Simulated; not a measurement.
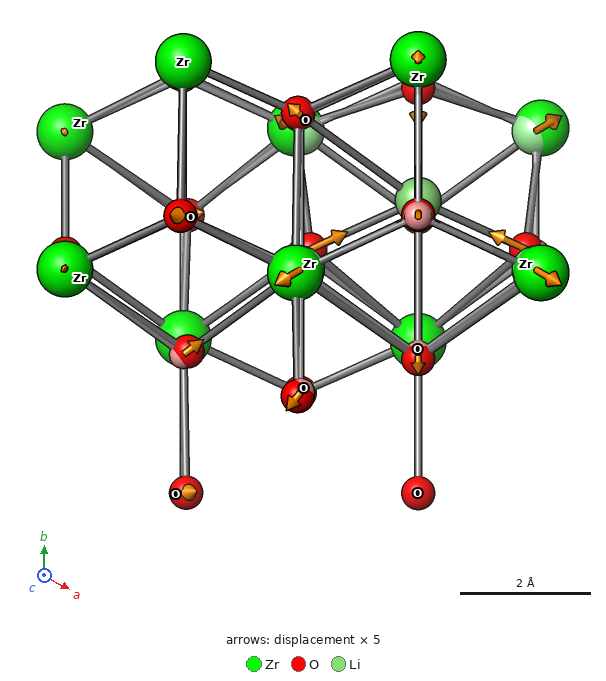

A relaxation of a defect cell of composition LiZr16O32. The starting structure is drawn faded, the final one solid; orange arrows show the displacements, magnified 5 times.

Style: ball-and-stick. Shown: the atoms within 4.2 Å of the atom that moves most (axes of the cell of the calculation (origin shifted)), along the c axis.

Case: Li interstitial, charge +0, atoms relaxed at the host's cell.

These are results of DFT PBE, scalar-relativistic, plane waves, PAW, not measurements. Set-up: plane-wave cutoff 420 eV; k-point mesh 2 × 2 × 2; occupations gaussian; smearing width 0.01 eV; mesh shifted by (0.5, 0.5, 0.5); collinear spin; atoms relaxed in a fixed cell; force threshold 0.025 eV/Å; at most 45 steps.

Describe the change and its energy.

After 7 accepted moves (8 points after the start) the energy has fallen by 1.056 eV per cell of the calculation. Largest force component: 2.1 eV/Å at the start, 0.009 eV/Å at the end. 1 step only repeated the SCF at the same geometry. The largest moves, 0.17 Å, are those of O atoms. Largest moves by element: O 0.17 Å, Zr 0.12 Å. Li stays in place. The lattice vectors keep their values. Among the contacts that change: Li–O 2.077 → 1.906 Å, O–Zr 2.431 → 2.594 Å, O–Zr 2.431 → 2.297 Å, Li–Zr 2.560 → 2.679 Å. Bond angles that change, for instance: Zr–O–Zr 109.1° → 101.8°, Zr–O–Li 76.1° → 83.1°, Zr–O–Zr 121.3° → 126.2°. The program noted that the starting moments weren't kept. The run took 7.1 min on 4 threads of AMD EPYC 7R43 64-Core Processor (Zen 3) (shared host), peak memory 3 GiB.
